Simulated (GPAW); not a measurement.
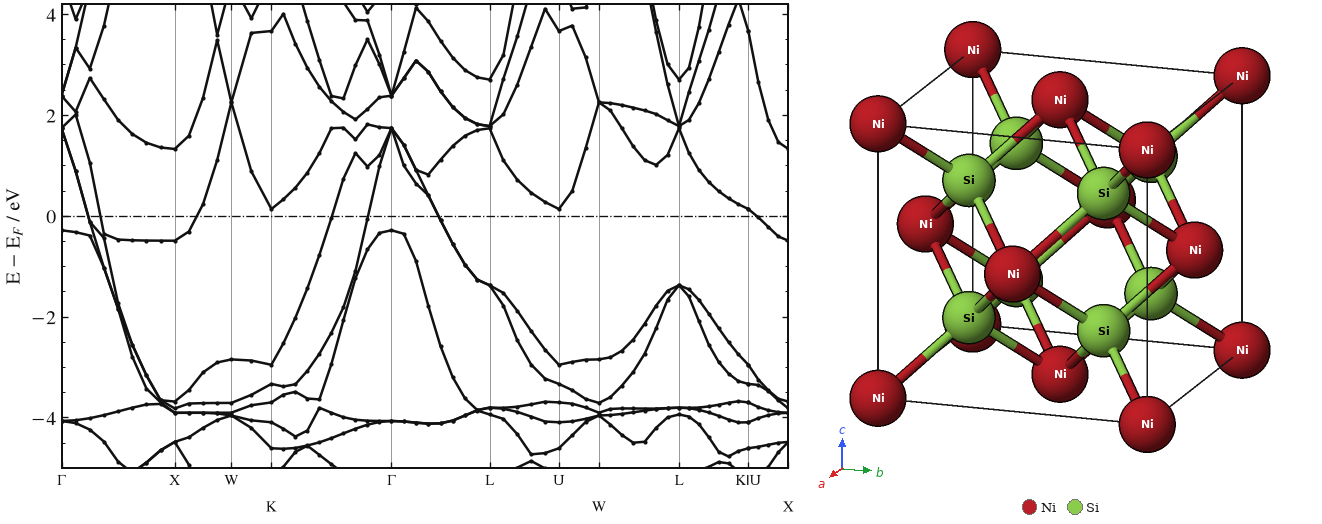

Band structure, beside the structure. Energies are counted from the Fermi level. The path has few k points, so lines between them are rough.

This input was run:

```python
from ase import Atoms
from ase.dft.bandgap import bandgap
from ase.io import write
from ase.units import GPa
from gpaw import GPAW, PW, setup_paths

setup_paths.insert(0, '.')

atoms = Atoms(['Ni', 'Si', 'Si'],
              cell=[[0.0, 2.703, 2.703],
                    [2.703, 0.0, 2.703],
                    [2.703, 2.703, 0.0]],
              scaled_positions=[[0.0, 0.0, 0.0],
                                [0.75, 0.75, 0.75],
                                [0.25, 0.25, 0.25]],
              pbc=True)
atoms.set_initial_magnetic_moments([1.0, 0.0, 0.0])

calc = GPAW(mode=PW(600),
            xc='PBEsol',
            kpts={'size': (9, 9, 9), 'gamma': True},
            occupations={'name': 'fermi-dirac', 'width': 0.05},
            setups={'Ni': ':d,4.0'},
            nbands=24,
            convergence={'density': 1e-05, 'energy': 1e-05},
            maxiter=150,
            txt='gpaw.txt')
atoms.calc = calc
energy = atoms.get_potential_energy()
forces = atoms.get_forces()
stress = atoms.get_stress()
calc.write('gs.gpw')
write('result.traj', atoms)
print(f'Energy: {energy:.6f} eV')
print('Forces (eV/A):')
print(forces.round(4))
print('Stress (GPa):', (stress / GPa).round(3))
print('Moments:', calc.get_magnetic_moments().round(3))
print('Fermi level:', round(calc.get_fermi_level(), 4), 'eV')
print(f'Gap: {bandgap(calc)[0]:.4f} eV, direct: {bandgap(calc, direct=True)[0]:.4f} eV')

path = atoms.cell.bandpath('GXWKGLUWLK,UX', npoints=60, eps=1e-4)
bs_calc = calc.fixed_density(kpts=path, symmetry='off', nbands=35,
                             convergence={'bands': 'CBM+6.0', 'eigenstates': 1e-6}, txt='bands.txt')
bs = bs_calc.band_structure()
bs.write('bs.json')
print(f'Gap on the path: {bandgap(bs_calc)[0]:.4f} eV')
```

System: fluorite-type NiSi₂, space group Fm-3m (No. 225), 3 atoms in the primitive cell.

Computed with GPAW 26.7.0: PBEsol, Ni d U = 4 eV, PAW data sets generated in the run's folder for this functional, collinear spin, ferromagnetic start that ends with little or no moment, no spin-orbit coupling, 9×9×9 k mesh, 600 eV cutoff, Fermi-Dirac smearing of 0.05 eV.

**Metal, semiconductor or insulator?**

A metal: bands cross the Fermi level along this path.

**Which levels at W lie nearest to the Fermi level?**

At W the nearest levels lie 2.85 eV below and 2.25 eV above the Fermi level.

Bands are joined in order of energy, so crossings between the computed points show as kinks or gaps.

The PBEsol+U band structure behind this (3 atoms in its input) took 2.3 min on one thread of Arm Neoverse V1. The host was shared with other jobs, which can slow a run.
